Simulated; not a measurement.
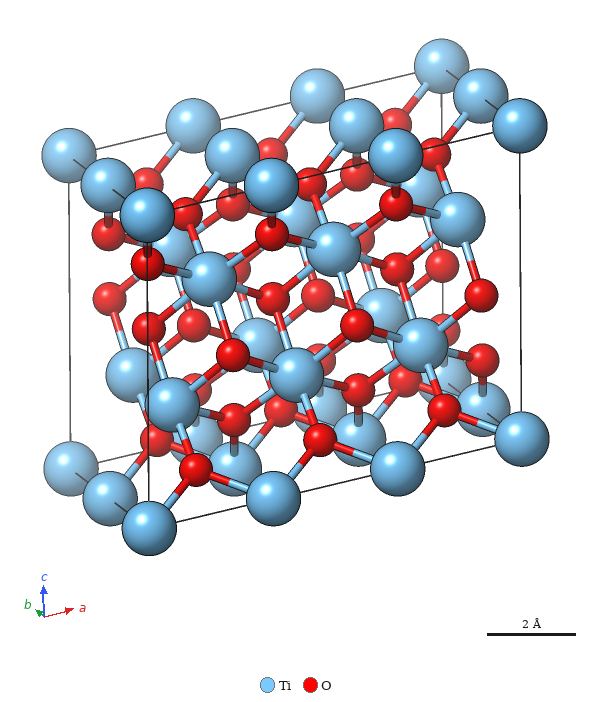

Fig. 1: The input geometry (ball-and-stick view of the cell of the calculation, seen slightly off an axis). An atom can appear more than once, as a periodic image.

Run report: TiO$_{2}$, single-point calculation (part 1 of 2)

The run: single-point calculation of TiO$_{2}$ (P1, 54 atoms in the cell). Method and program: DFT PBE, scalar-relativistic, plane waves, PAW, no spin polarisation.

The structure derives from a Materials Project entry.

What the program printed
```
Warning: the atoms were moved onto the symmetric positions of the space group found under crystal.symmetry.tolerance 1.0e-5 (fractional; no operation is sought that the atoms, as they stand in a round, miss by more than twice it, and no atom is moved by as much as it), and the run uses the moved positions. Before a round's move an operation carried an atom to 5.94e-6 Å from where it should land, the largest such distance. Atom 0 (counting from 0) moved farthest, by 2.97e-6 Å; the longest move in fractions of the cell, of whichever atom, is 0.03 of the tolerance, in 1 round. To run the atoms as typed, lower crystal.symmetry.tolerance until the operations that they miss are no longer found, or set crystal.symmetry.detect: false (a key that needs symmetry detection or time reversal refuses this as the deck is read). The positions used, in the order of the run's atom list: position: [0.2205693333333333, 0.260237, 0.684496]; position: [0.2205693333333333, 0.760237, 0.684496]; position: [0.5539026666666667, 0.260237, 0.684496]; position: [0.5539026666666667, 0.760237, 0.684496]; position: [0.887236, 0.260237, 0.684496]; position: [0.887236, 0.760237, 0.684496]; position: [0.11488, 0.24013, 0.31696]; position: [0.11488, 0.74013, 0.31696]; position: [0.44821333333333335, 0.24013, 0.31696]; position: [0.44821333333333335, 0.74013, 0.31696]; position: [0.7815466666666666, 0.24013, 0.31696]; position: [0.7815466666666666, 0.74013, 0.31696]; position: [0.001124, 0.000194, 0.000703]; position: [0.001124, 0.500194, 0.000703]; position: [0.3344573333333334, 0.000194, 0.000703]; position: [0.3344573333333334, 0.500194, 0.000703]; position: [0.6677906666666666, 0.000194, 0.000703]; position: [0.6677906666666666, 0.500194, 0.000703]; position: [0.189342, 0.40765, 0.872827]; position: [0.189342, 0.90765, 0.872827]; position: [0.5226753333333334, 0.40765, 0.872827]; position: [0.5226753333333334, 0.90765, 0.872827]; position: [0.8560086666666666, 0.40765, 0.872827]; position: [0.8560086666666666, 0.90765, 0.872827]; position: [0.076469, 0.351504, 0.549515]; position: [0.076469, 0.851504, 0.549515]; position: [0.4098023333333334, 0.351504, 0.549515]; position: [0.4098023333333334, 0.851504, 0.549515]; position: [0.7431356666666666, 0.351504, 0.549515]; position: [0.7431356666666666, 0.851504, 0.549515]; position: [0.3021656666666667, 0.345918, 0.195172]; position: [0.3021656666666667, 0.845918, 0.195172]; position: [0.635499, 0.345918, 0.195172]; position: [0.635499, 0.845918, 0.195172]; position: [0.9688323333333334, 0.345918, 0.195172]; position: [0.9688323333333334, 0.845918, 0.195172]; position: [0.0337453333333334, 0.154477, 0.806243]; position: [0.0337453333333334, 0.654477, 0.806243]; position: [0.36707866666666666, 0.154477, 0.806243]; position: [0.36707866666666666, 0.654477, 0.806243]; position: [0.700412, 0.154477, 0.806243]; position: [0.700412, 0.654477, 0.806243]; position: [0.25930866666666663, 0.148864, 0.451878]; position: [0.25930866666666663, 0.648864, 0.451878]; position: [0.592642, 0.148864, 0.451878]; position: [0.592642, 0.648864, 0.451878]; position: [0.9259753333333334, 0.148864, 0.451878]; position: [0.9259753333333334, 0.648864, 0.451878]; position: [0.1466793333333333, 0.092719, 0.128539]; position: [0.1466793333333333, 0.592719, 0.128539]; position: [0.4800126666666667, 0.092719, 0.128539]; position: [0.4800126666666667, 0.592719, 0.128539]; position: [0.813346, 0.092719, 0.128539]; position: [0.813346, 0.592719, 0.128539];
Engine: dft, aarch64-unknown-linux-gnu
Pseudopotentials: kind: paw
Pseudopotential: Ti, paw, valence charge 12, recommended cutoff 420 eV (normal), Ti.paw
Pseudopotential: O, paw, valence charge 6, recommended cutoff 420 eV (normal), O.paw
Functional definition: PBE
  parameter kappa = 0.804
  parameter beta = 0.06672455060314922
  exchange = pbe_x(kappa = kappa, mu = beta*pi^2/3)
  correlation = pbe_c(beta = beta)
Crystal: 54 atoms, lattice volume = 593.882 Å³
Basis set: ecut = 420 eV, 11597 PW (Γ), exchange–correlation on 120×128×100 points (8 copies of the dense FFT grid, shifted against one another)
Bands: 270, of which v1, the nominal top of the filled ones, is band 216 counted from 1 (215 counted from 0)
Symmetry: 6 space group operations
Space group: P1 (ITA 1), of the structure as read, at distance tolerance 8.4e-5 Å
k-points: 4
Non-local potential: Ti, projectors of the file, l = 0: 3, l = 1: 2, l = 2: 3, l = 3: 1
Non-local potential: O, projectors of the file, l = 0: 2, l = 1: 2, l = 2: 1
PAW form: soft (Blöchl's): semilocal exchange-correlation on the pseudo side does not see the compensation charge
PAW one-centre angular grid: Ti, 590 points (default); XC on 64 Gauss nodes
PAW one-centre angular grid: O, 110 points (default); XC on 64 Gauss nodes
Initial density: superposition of atomic densities (neutral atoms: chi_scale 0, normalization atom), corrected by the library's trained network
Initial wavefunctions: pseudopotential atomic-orbital guess
Functional: x = pbe(κ = 0.804, μ = 0.2195149727645171), c = pbe(β = 0.06672455060314922)
SCF iter   1: F=—  HF=-65494.429739 eV  |F-HF|=—  |Δ(HF+E_count)|=         —  Δρ=3.32e-3  dr2=4.99e-2  ethr=1.77e-3  ⟨swp⟩=5.0  Hψ=4088  notcnv=0
preconditioner: auto → Resta (q_TF=auto, 2.587 Å⁻¹)  ε∞=8.5  [insulator: Δε(μ)=2.312 eV  Ē_g=9.417 eV  σ=0.050 eV  W_gap=1.00  n_scr=172 (ndim 8)  ℏωp=25.9 eV  f_vac=0.074  D(μ)=0.00/eV (n_scr^D=0)  ε∞_Penn≈8.5]
SCF iter   2: F=—  HF=-65494.433098 eV  |F-HF|=—  |Δ(HF+E_count)|=   3.36e-3  Δρ=1.81e-3  dr2=9.51e-3  ethr=1.16e-5  ⟨swp⟩=2.0  Hψ=1581  notcnv=0
SCF iter   3: F=—  HF=-65494.435551 eV  |F-HF|=—  |Δ(HF+E_count)|=   2.45e-3  Δρ=8.98e-4  dr2=3.61e-3  ethr=2.20e-6  ⟨swp⟩=2.0  Hψ=1357  notcnv=0
automatic band count: iteration 3 solves 250 bands in place of 270: the levels show a gap, and the empty bands left out lie too high to hold charge; the band table lists the bands solved (type scf.n_extra_bands for more)
SCF iter   4: F=—  HF=-65494.436378 eV  |F-HF|=—  |Δ(HF+E_count)|=   8.27e-4  Δρ=2.75e-4  dr2=5.69e-4  ethr=8.36e-7  ⟨swp⟩=2.0  Hψ=1319  notcnv=0
SCF iter   5: F=—  HF=-65494.436382 eV  |F-HF|=—  |Δ(HF+E_count)|=   3.45e-6  Δρ=1.28e-4  dr2=9.75e-5  ethr=1.32e-7  ⟨swp⟩=2.0  Hψ=1391  notcnv=0
SCF iter   6: F=—  HF=-65494.436191 eV  |F-HF|=—  |Δ(HF+E_count)|=   1.90e-4  Δρ=6.41e-5  dr2=2.91e-5  ethr=2.26e-8  ⟨swp⟩=2.0  Hψ=1414  notcnv=0
SCF iter   7: F=—  HF=-65494.436195 eV  |F-HF|=—  |Δ(HF+E_count)|=   3.17e-6  Δρ=2.30e-5  dr2=3.60e-6  ethr=6.74e-9  ⟨swp⟩=2.0  Hψ=1445  notcnv=0
SCF iter   8: F=—  HF=-65494.436196 eV  |F-HF|=—  |Δ(HF+E_count)|=   1.53e-6  Δρ=1.71e-5  dr2=1.75e-6  ethr=8.34e-10  ⟨swp⟩=2.0  Hψ=1463  notcnv=0
SCF iter   9: F=—  HF=-65494.436196 eV  |F-HF|=—  |Δ(HF+E_count)|=   7.71e-8  Δρ=4.69e-6  dr2=1.34e-7  ethr=4.04e-10  ⟨swp⟩=2.0  Hψ=1451  notcnv=0
SCF iter  10: F=-65494.436196 eV  HF=-65494.436196 eV  |F-HF|=1.11e-8  |Δ(HF+E_count)|=   7.18e-8  Δρ=1.56e-6  dr2=1.61e-8  ethr=2.31e-11  ⟨swp⟩=8.2  Hψ=3527  notcnv=0
SCF 1 converged in 10 iterations: F = -65494.436196 eV  dr2 = 1.61e-8
  greatest PAW one-centre occupation: 0.999 electrons in one spin orbital (limit 2), on the Ti atom at site 17 (counted from 0), in its partial waves of l = 0
```

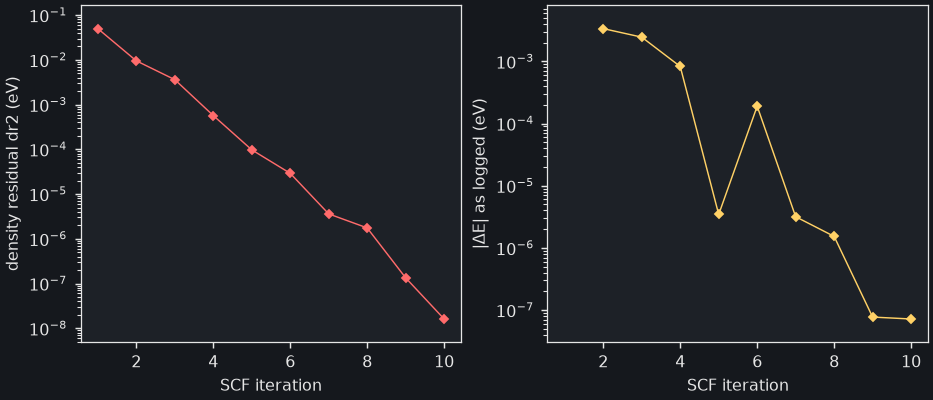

Fig. 2: Convergence of the self-consistent field: density residual dr2 and size of the energy change against the SCF iteration. The residual falls at every step.

```
SCF converged after 10 iterations
Free energy (F): -65494.436196 eV
Harris-Foulkes:  -65494.436196 eV  (|F-HF|=1.11e-8)
Internal energy: -65494.436196 eV  (E = F + TS)
E sigma→0 (E₀):  -65494.436196 eV
Fermi energy:    9.054569 eV
--- Per-component energies (eV) ---
  E_band       = -3908.684769
  E_kinetic    = 11220.764648
  E_local      = -31267.744910  (includes V_loc(G=0)·N_el)
  E_nonlocal   = 1768.908464
  E_hartree    = 12133.301409
  E_xc         = -4435.030449
  E_vxc        = -5616.677857  (∫ρ·V_xc dr)
  E_paw        = -24496.829882  (= ΣΔE_a)
  E_vpaw       = -4280.622942  (= ΣTr[D̂ρ^β])
  E_aug_tail   = 0.092198  (compensation charges beyond the density's cutoff)
  E_ewald      = -30417.897673
  E_smearing   = -0.000000  (= −TS)
  E_closure    = 0.000000  (closes the sum)
  Σ components = -65494.436196   (vs F -65494.436196, Δ=0.00e0)
--- Forces (eV/Å), atoms counted from 1 ---
  atom   1  Ti     0.00023895    -0.01200490    -0.09668823
  atom   2  Ti     0.00023895    -0.01200490    -0.09668823
  atom   3  Ti     0.00023895    -0.01200490    -0.09668823
  atom   4  Ti     0.00023895    -0.01200490    -0.09668823
  atom   5  Ti     0.00023895    -0.01200490    -0.09668823
  atom   6  Ti     0.00023895    -0.01200490    -0.09668823
  atom   7  Ti     0.00389185     0.01527241     0.09296514
  atom   8  Ti     0.00389185     0.01527241     0.09296514
  atom   9  Ti     0.00389185     0.01527241     0.09296514
  atom  10  Ti     0.00389185     0.01527241     0.09296514
  atom  11  Ti     0.00389185     0.01527241     0.09296514
  atom  12  Ti     0.00389185     0.01527241     0.09296514
  atom  13  Ti    -0.00006624    -0.00181268     0.00215684
  atom  14  Ti    -0.00006624    -0.00181268     0.00215684
  atom  15  Ti    -0.00006624    -0.00181268     0.00215684
  atom  16  Ti    -0.00006624    -0.00181268     0.00215684
  atom  17  Ti    -0.00006624    -0.00181268     0.00215684
  atom  18  Ti    -0.00006624    -0.00181268     0.00215684
  atom  19  O     -0.00443970     0.01120021    -0.02160110
  atom  20  O     -0.00443970     0.01120021    -0.02160110
  atom  21  O     -0.00443970     0.01120021    -0.02160110
  atom  22  O     -0.00443970     0.01120021    -0.02160110
  atom  23  O     -0.00443970     0.01120021    -0.02160110
  atom  24  O     -0.00443970     0.01120021    -0.02160110
  atom  25  O     -0.00433377     0.11587309    -0.01078568
  atom  26  O     -0.00433377     0.11587309    -0.01078568
  atom  27  O     -0.00433377     0.11587309    -0.01078568
  atom  28  O     -0.00433377     0.11587309    -0.01078568
  atom  29  O     -0.00433377     0.11587309    -0.01078568
  atom  30  O     -0.00433377     0.11587309    -0.01078568
  atom  31  O     -0.00089543     0.03394710     0.01079636
  atom  32  O     -0.00089543     0.03394710     0.01079636
  atom  33  O     -0.00089543     0.03394710     0.01079636
  atom  34  O     -0.00089543     0.03394710     0.01079636
  atom  35  O     -0.00089543     0.03394710     0.01079636
  atom  36  O     -0.00089543     0.03394710     0.01079636
  atom  37  O     -0.00130124    -0.03553933    -0.01131125
  atom  38  O     -0.00130124    -0.03553933    -0.01131125
  atom  39  O     -0.00130124    -0.03553933    -0.01131125
  atom  40  O     -0.00130124    -0.03553933    -0.01131125
  atom  41  O     -0.00130124    -0.03553933    -0.01131125
  atom  42  O     -0.00130124    -0.03553933    -0.01131125
  atom  43  O      0.00829927    -0.11689233     0.01203097
  atom  44  O      0.00829927    -0.11689233     0.01203097
  atom  45  O      0.00829927    -0.11689233     0.01203097
  atom  46  O      0.00829927    -0.11689233     0.01203097
  atom  47  O      0.00829927    -0.11689233     0.01203097
  atom  48  O      0.00829927    -0.11689233     0.01203097
  atom  49  O     -0.00139372    -0.01004372     0.02243714
  atom  50  O     -0.00139372    -0.01004372     0.02243714
  atom  51  O     -0.00139372    -0.01004372     0.02243714
  atom  52  O     -0.00139372    -0.01004372     0.02243714
  atom  53  O     -0.00139372    -0.01004372     0.02243714
  atom  54  O     -0.00139372    -0.01004372     0.02243714
  max |Σ_I F_I| component: 1.21e-6 eV/Å
--- Band table (eV) ---
  k-point 0: bands = ["-48.7250", "-48.7248", "-48.6958", "-48.6958", "-48.6957", "-48.6957", "-48.5849", "-48.5847", "-48.5508", "-48.5508", "-48.5471", "-48.5471", "-48.5471", "-48.5471", "-48.5299", "-48.5299", "-48.5299", "-48.5299", "-25.1680", "-25.1680", "-25.1657", "-25.1657", "-25.0639", "-25.0430", "-25.0430", "-25.0416", "-25.0416", "-25.0357", "-25.0357", "-25.0330", "-25.0330", "-25.0185", "-25.0135", "-24.9858", "-24.9491", "-24.9370", "-24.9370", "-24.9315", "-24.9315", "-24.9173",
      "-24.9099", "-24.9099", "-24.8994", "-24.8994", "-24.8490", "-24.8348", "-24.8340", "-24.8248", "-24.8248", "-24.8213", "-24.8158", "-24.8158", "-24.7831", "-24.7741", "-24.7741", "-24.7726", "-24.7726", "-24.7628", "-24.7423", "-24.7423", "-24.7399", "-24.7399", "-24.7193", "-24.7165", "-24.7165", "-24.7158", "-24.7158", "-24.7078", "-24.6867", "-24.6866", "-24.6339", "-24.6331", "-9.9365", "-9.4911", "-9.3666", "-9.0417", "-9.0417", "-8.9779", "-8.9755", "-8.9477",
      "-8.9477", "-8.8820", "-8.8202", "-8.8202", "-8.7418", "-8.7418", "-8.6728", "-8.6728", "-8.6485", "-8.6485", "-8.5153", "-8.5153", "-8.4344", "-8.4344", "-8.4333", "-8.4333", "-8.4060", "-8.4060", "-8.3916", "-8.3557", "-8.3484", "-8.3484", "-8.3373", "-8.3157", "-8.3157", "-8.2745", "-8.1684", "-8.0264", "2.7872", "2.9752", "3.0467", "3.1980", "3.4522", "3.4522", "3.5325", "3.5482", "3.6069", "3.6069", "3.6277", "3.6277",
      "3.6695", "3.6695", "3.6727", "3.6851", "3.6851", "3.8352", "3.8352", "3.8715", "3.8715", "3.9076", "3.9076", "3.9382", "3.9382", "3.9948", "3.9948", "4.1616", "4.1616", "4.1740", "4.1740", "4.2520", "4.3051", "4.3384", "4.3848", "4.5845", "4.6099", "4.6099", "4.6132", "4.6537", "4.6537", "4.7065", "4.7244", "4.7244", "4.7267", "4.8056", "4.9857", "4.9857", "5.0036", "5.0036", "5.1178", "5.1178",
      "5.1320", "5.1358", "5.1358", "5.1729", "5.3491", "5.6877", "5.7116", "5.7116", "5.7401", "5.7401", "5.7604", "5.8988", "5.9894", "5.9894", "6.0008", "6.0008", "6.1134", "6.1134", "6.1358", "6.1358", "6.1669", "6.1669", "6.2727", "6.2727", "6.3070", "6.3327", "6.3360", "6.3360", "6.3532", "6.4268", "6.4268", "6.6979", "6.7334", "6.7334", "6.8139", "6.8153", "6.8153", "6.8240", "6.9572", "6.9572",
      "7.0284", "7.0391", "7.0994", "7.1738", "7.1738", "7.1753", "7.1753", "7.1936", "7.3027", "7.3027", "7.3331", "7.3331", "7.4982", "7.5891", "7.6787", "7.8952", "10.2140", "10.2963", "10.4504", "10.4504", "10.6132", "10.6462", "10.6462", "10.6544", "10.6654", "10.6654", "10.7268", "10.7268", "10.7390", "10.7505", "10.8834", "10.9360", "11.0182", "11.0182", "11.0454", "11.0788", "11.1056", "11.1056", "11.1198", "11.1235",
      "11.2435", "11.2435", "11.2587", "11.2587", "11.3280", "11.3280", "11.3441", "11.3658", "11.3658", "11.3674"]
```

Time and hardware: the run behind this (54 atoms in its input) took 5.9 s of wall time on 8 threads of Arm Neoverse V2, with a peak memory of 3 GiB. Launch command: `dft run input.yaml --threads 8 --pin off --max-ram 16384MiB --backend cpu --events-out ev --progress --plain --runs-dir out`. The host was shared with other jobs. The program was a development build.
